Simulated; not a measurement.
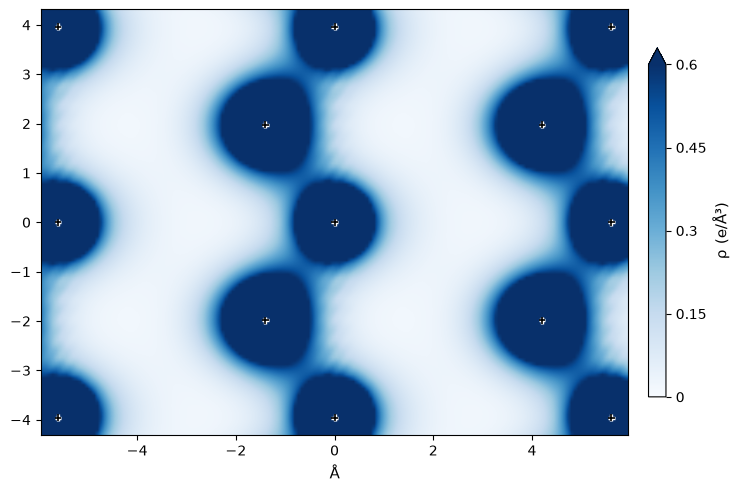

The valence charge density (pseudo) on a plane through atoms (crosses mark nuclei in the plane).

All numbers below come from an electronic-structure code, DFT LDA, scalar-relativistic, plane waves, PAW.

Candidates:
A. Pd, a = 3.84 Å, b = 3.84 Å, c = 3.84 Å, α = 90.00°, β = 90.00°, γ = 90.00°. Space group Fm-3m; a cell that goes back to a database of computed crystals (as listed there, or changed since), not necessarily the ambient phase.
B. GaAs, a = 5.60 Å, b = 5.60 Å, c = 5.60 Å, α = 90.00°, β = 90.00°, γ = 90.00°. Space group F-43m; a cell that goes back to a database of computed crystals (as listed there, or changed since), not necessarily the ambient phase.

Question: Which candidate gave the map?

Answer: Candidate B: GaAs on the (110) plane of the conventional cell, which holds Ga and As. Ga–As (2.43 Å): ρ at the midpoint is about 0.51 e/Å³.

Of two timed runs behind this (LDA cell relaxation), the shorter needed 2.9 s of wall time and the longer 19 s, on 4 to 8 threads of Intel Xeon at 2.7 GHz. The hosts were shared, so the times are rough. The program was a development build.
